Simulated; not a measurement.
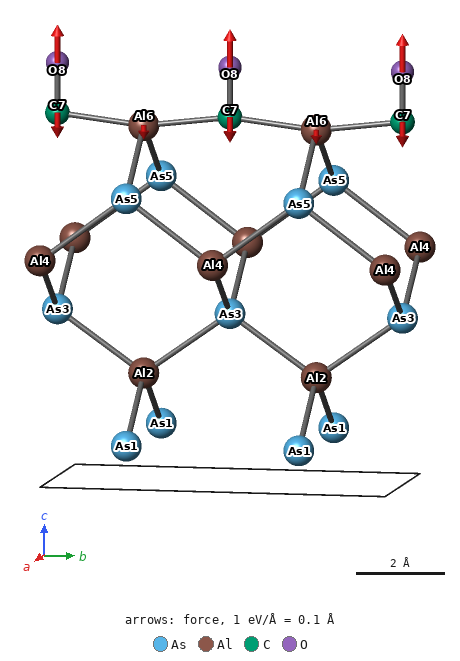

Starting geometry of a slab of composition Al$_{3}$As$_{3}$CO (cut from the F-43m phase) with the computed forces as red arrows. A ball-and-stick model of the 1 × 2 repeat of the cell, outlined in the plane, without the vacuum, seen slightly off an axis.

Case: CO put at a bridge Al-Al site. The slab is the (1 0 0) face of AlAs with CO on it. 3 atoms are held fixed.

Level of theory: DFT PBEsol, scalar-relativistic, plane waves, PAW. Settings: plane-wave cutoff 420 eV; k-point mesh 7 × 7 × 1; occupations gaussian; smearing width 0.05 eV; no spin polarisation; dipole correction; atoms relaxed in a fixed cell; force threshold 0.03 eV/Å; at most 70 steps.

> Is this structure relaxed? If not, where do the atoms go?

It isn't relaxed: the largest force vector, on O8, is 8.78 eV/Å. The final displacements have little in common with the starting forces (cosine between the two patterns 0.21). Over 6 geometry steps the energy falls by 1.815 eV per cell of the calculation. The largest force component left free by the constraints goes from 8.8 to 0.011 eV/Å. O8 moves most: 0.87 Å along the normal (+c). Largest moves by element: O 0.87 Å, C 0.84 Å, Al 0.04 Å, As 0.01 Å. The cell doesn't change. Among the contacts that change: Al6–C7 2.021 → 2.299 Å, C7–O8 1.150 → 1.181 Å, As5–Al6 2.461 → 2.439 Å, Al4–As5 2.492 → 2.486 Å. Among the angles between lasting bonds that change: C7–Al6–C7 166.4° → 121.5°, Al6–C7–Al6 166.4° → 121.5°, Al6–C7–O8 96.8° → 119.2°. Cost: 56 s on 2 threads of Intel(R) Xeon(R) 6975P-C (Granite Rapids), on a shared host, peak memory 0.79 GiB.

Limits of the set-up: the periodic images lie only 4.0 Å apart, so the values are limited by the cell's size.
